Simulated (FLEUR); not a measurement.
**NaH: 5 runs along one coordinate**

System: NaH (Fm-3m, 2 atoms in the cell).
Method: Kohn-Sham DFT of a periodic cell, r2SCAN, all-electron, no spin polarisation (FLEUR MaX-R8.1 (later development tree)).

The 5 runs differ only in the geometry, by an even scaling of the cell at fixed fractional positions. The structure derives from an entry of the Crystallography Open Database.

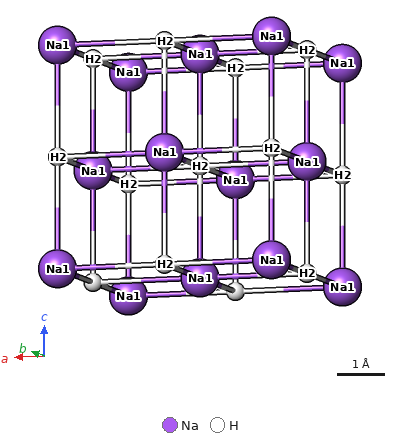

Figure 1. The structure of run 3 (ball-and-stick view of the cell 4 times as large as that of the calculation, set on its symmetry axes, seen at an oblique angle; atoms are numbered from 1 in the order of the input).

## Input of run 3
```
<?xml version="1.0" encoding="UTF-8" standalone="no"?>
<fleurInput fleurInputVersion="0.39">
   <comment>
      NaH                                                                                                 
   </comment>
   <calculationSetup>
      <cutoffs Kmax="4.1" Gmax="12.7" GmaxXC="12.7" numbands="0"/>
      <scfLoop itmax="80" minDistance="0.0001" maxIterBroyd="30" imix="Anderson" alpha="0.05" precondParam="0.0" spinf="2.0" sdNocoIR="T"/>
      <coreElectrons ctail="F" frcor="F" kcrel="0" coretail_lmax="0"/>
      <xcFunctional name="LibXC" relativisticCorrections="F">
         <LibXCName exchange="mgga_x_r2scan" correlation="mgga_c_r2scan"/>
         <AuxGGA exchange="117" correlation="130"/>
      </xcFunctional>
      <magnetism jspins="1"/>
      <soc l_soc="F" theta="0.0" phi="0.0" spav="F"/>
      <expertModes spex="0" secvar="F"/>
      <geometryOptimization l_f="F" forcealpha="1.0" forcemix="BFGS" epsdisp="0.00001" epsforce="0.00001"/>
      <ldaU l_linMix="F" mixParam="0.05" spinf="1.0"/>
   </calculationSetup>
   <cell>
      <bzIntegration valenceElectrons="10.0" mode="hist" fermiSmearingEnergy="0.00183747">
         <kPointListSelection listName="default-1"/>
         <!-- k-points included here -->
         <xi:include xmlns:xi="http://www.w3.org/2001/XInclude" href="kpts.xml"> </xi:include>
      </bzIntegration>
      <!-- symmetry operations included here -->
      <xi:include xmlns:xi="http://www.w3.org/2001/XInclude" href="sym.xml"> </xi:include>
      <bulkLattice scale="1.0000000000">
         <bravaisMatrix>
            <row-1>    0.0000000000000000     4.6109317440239996     4.6109317440239996</row-1>
            <row-2>    4.6109317440239996     0.0000000000000000     4.6109317440239996</row-2>
            <row-3>    4.6109317440239996     4.6109317440239996     0.0000000000000000</row-3>
         </bravaisMatrix>
      </bulkLattice>
   </cell>
   <atomSpecies>
      <species name="Sodium (Na)" element="Na" atomicNumber="11">
         <mtSphere radius="2.48" gridPoints="847" logIncrement="0.013"/>
         <atomicCutoffs lmax="10" lnonsphr="10"/>
         <electronConfig flipSpins="F">
            <coreConfig>(1s1/2)</coreConfig>
            <valenceConfig>(2s1/2) (2p1/2) (2p3/2) (3s1/2)</valenceConfig>
            <stateOccupation state="(3s1/2)" spinUp="0.500000" spinDown="0.500000"/>
         </electronConfig>
         <energyParameters s="3" p="2" d="3" f="4"/>
         <lo type="SCLO" l="0" n="2" eDeriv="0"/>
         <lo type="HELO" l="1" n="3" eDeriv="0"/>
         <lo type="HELO" l="1" n="3" eDeriv="1"/>
         <lo type="SCLO" l="2" n="3" eDeriv="2"/>
         <lo type="SCLO" l="3" n="4" eDeriv="2"/>
      </species>
      <species name="Hydrogen (H)" element="H" atomicNumber="1">
         <mtSphere radius="1.66" gridPoints="565" logIncrement="0.015"/>
         <atomicCutoffs lmax="8" lnonsphr="8"/>
         <electronConfig flipSpins="F">
            <coreConfig></coreConfig>
            <valenceConfig>(1s1/2)</valenceConfig>
            <stateOccupation state="(1s1/2)" spinUp="0.500000" spinDown="0.500000"/>
         </electronConfig>
         <energyParameters s="1" p="2" d="3" f="4"/>
         <lo type="SCLO" l="0" n="1" eDeriv="2"/>
         <lo type="SCLO" l="1" n="2" eDeriv="2"/>
      </species>
   </atomSpecies>
   <atomGroups>
      <atomGroup species="Sodium (Na)">
         <relPos label="                   1">.0000000000 .0000000000 .0000000000</relPos>
         <force calculate="T" relaxXYZ="TTT"/>
      </atomGroup>
      <atomGroup species="Hydrogen (H)">
         <relPos label="                   2">1.000/2.000 1.000/2.000 1.000/2.000</relPos>
         <force calculate="T" relaxXYZ="TTT"/>
      </atomGroup>
   </atomGroups>
   <output dos="F" band="F" slice="F">
      <checks vchk="F" cdinf="F"/>
      <bandDOS minEnergy="-.5*Htr" maxEnergy="0.5*Htr" sigma="0.015" storeEVData="T"/>
      <vacuumDOS vacdos="F" integ="F" star="F" nstars="0" locx1="0.0" locy1="0.0" locx2="0.0" locy2="0.0" nstm="0" tworkf="0.0"/>
      <unfoldingBand unfoldBand="F" supercellX="1" supercellY="1" supercellZ="1"/>
      <plotting iplot="0" polar="F">
         <plot TwoD="T" vec1="  1.0  0.0  0.0" vec2="  0.0  1.0  0.0" vec3="  0.0  0.0  1.0" zero="  0.0  0.0  0.0" file="plot"/>
      </plotting>
      <chargeDensitySlicing numkpt="0" minEigenval="0.0" maxEigenval="0.0" nnne="0" pallst="F"/>
      <specialOutput eonly="F"/>
      <moessbauerParams electricFieldGradient="T" isomerShift="T" coreHyperfine="T" valenceHyperfine="T"/>
      <magneticCircularDichroism mcd="F" energyLo="-10.0" energyUp="0.0"/>
   </output>
  <!-- We include the file relax.xml here to enable relaxations (see documentation) -->
  <xi:include xmlns:xi="http://www.w3.org/2001/XInclude" href="relax.xml"> <xi:fallback/> </xi:include>
</fleurInput>
```

Command:
```bash
inpgen -f crystal.txt -profile fastHighL; fleur_MPI
```

Lattice vectors (Å) and fractional positions of run 3:
```
   0.000000    2.440000    2.440000
   2.440000    0.000000    2.440000
   2.440000    2.440000    0.000000
Na  0.000000  0.000000  0.000000
H   0.500000  0.500000  0.500000
```

Run 2 has the same physical settings and fractional positions; its lattice vectors (Å) are:
```
   0.000000    2.407023    2.407023
   2.407023    0.000000    2.407023
   2.407023    2.407023    0.000000
```

## Results, with one run withheld

```csv
run,volume per atom (Å³),"free energy per atom, from the lowest run given (meV)",gap on the mesh (eV)
1,13.655,0.00,4.66
2,13.946,?,?
3,14.527,2.60,4.56
4,15.108,8.15,4.47
5,15.398,11.83,4.43
```

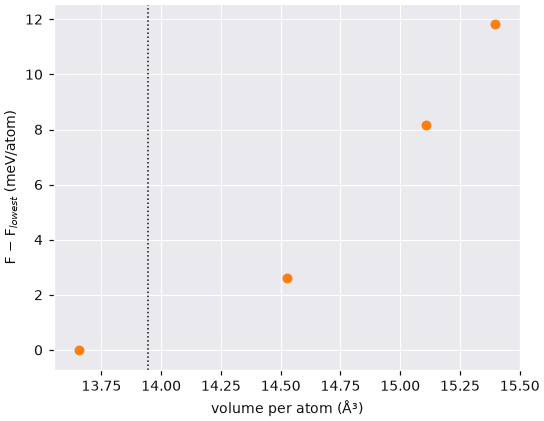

Figure 2. Free energy per atom of the runs given; the dotted line marks run 2.

Fit the runs given and predict run 2.

A quadratic polynomial in V^(−2/3) (the Birch–Murnaghan form), fitted to the 4 runs given, misses them by under 0.01 meV per atom. With x = V^(−2/3) − 0.16705 Å⁻², it reads F = 3.5217 − 1078.7 x + 79830 x² (meV per atom). At run 2 it gives −0.01 meV per atom, and the run itself gives 0.02. The fit has its minimum at 13.801 Å³ per atom, where V d²F/dV² gives 24.9 GPa: the bulk modulus at this level, since symmetry fixes the shape and the positions. The gap on the mesh goes, without turning, from 4.66 eV in run 1 to 4.43 eV in run 5; run 2 has 4.62 eV. These are gaps of this functional on this mesh, which can miss the band edges; they aren't the measured gap.

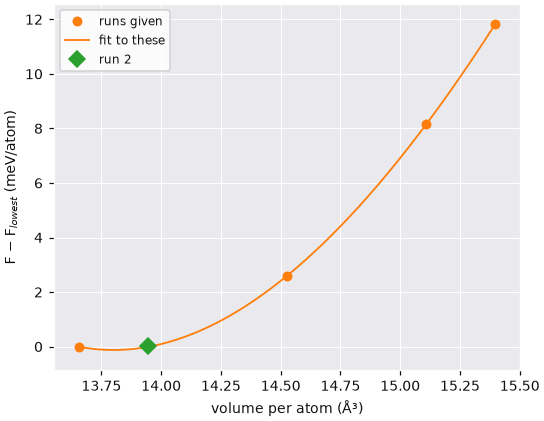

Figure 3. The fit and the withheld run.

## End of the output (run 2)
```
[...]
The functional 'Hammer, Hansen, and Norskov' is an exchange functional, it belongs to the 'GGA' family and is defined in the reference(s):
[1] B. Hammer, L. B. Hansen, and J. K. Nørskov.,  Phys. Rev. B 59, 7413 (1999)
The functional 'Perdew, Burke & Ernzerhof' is a correlation functional, it belongs to the 'GGA' family and is defined in the reference(s):
[1] J. P. Perdew, K. Burke, and M. Ernzerhof.,  Phys. Rev. Lett. 77, 3865 (1996)
[2] J. P. Perdew, K. Burke, and M. Ernzerhof.,  Phys. Rev. Lett. 78, 1396 (1997)
 Using same functional for VXC and EXC
Nuclear radius smaller than smallest radial mesh point for atom type 2 -- skipping its core isomer shift
Nuclear radius smaller than smallest radial mesh point for atom type 2 -- skipping its isomer shift

 Iteration:    14   Distance:       0.00026102 me/bohr^3
The functional 'Hammer, Hansen, and Norskov' is an exchange functional, it belongs to the 'GGA' family and is defined in the reference(s):
[1] B. Hammer, L. B. Hansen, and J. K. Nørskov.,  Phys. Rev. B 59, 7413 (1999)
The functional 'Perdew, Burke & Ernzerhof' is a correlation functional, it belongs to the 'GGA' family and is defined in the reference(s):
[1] J. P. Perdew, K. Burke, and M. Ernzerhof.,  Phys. Rev. Lett. 77, 3865 (1996)
[2] J. P. Perdew, K. Burke, and M. Ernzerhof.,  Phys. Rev. Lett. 78, 1396 (1997)
 Using same functional for VXC and EXC
Nuclear radius smaller than smallest radial mesh point for atom type 2 -- skipping its core isomer shift
Nuclear radius smaller than smallest radial mesh point for atom type 2 -- skipping its isomer shift

 Iteration:    15   Distance:       0.00017646 me/bohr^3
The functional 'Hammer, Hansen, and Norskov' is an exchange functional, it belongs to the 'GGA' family and is defined in the reference(s):
[1] B. Hammer, L. B. Hansen, and J. K. Nørskov.,  Phys. Rev. B 59, 7413 (1999)
The functional 'Perdew, Burke & Ernzerhof' is a correlation functional, it belongs to the 'GGA' family and is defined in the reference(s):
[1] J. P. Perdew, K. Burke, and M. Ernzerhof.,  Phys. Rev. Lett. 77, 3865 (1996)
[2] J. P. Perdew, K. Burke, and M. Ernzerhof.,  Phys. Rev. Lett. 78, 1396 (1997)
 Using same functional for VXC and EXC
Nuclear radius smaller than smallest radial mesh point for atom type 2 -- skipping its core isomer shift
Nuclear radius smaller than smallest radial mesh point for atom type 2 -- skipping its isomer shift

 Iteration:    16   Distance:       0.00000790 me/bohr^3

 ********************************************************************
 Run finished successfully
 Stop message:
   all done
 ********************************************************************
```

Cost: 5 timed runs behind this (r2SCAN equation of state; inputs of 2 atoms) needed 14 to 16 s of wall time each (median 15 s), on one thread of Intel Xeon 6975P-C (Granite Rapids). The hosts were shared, so the times are rough.
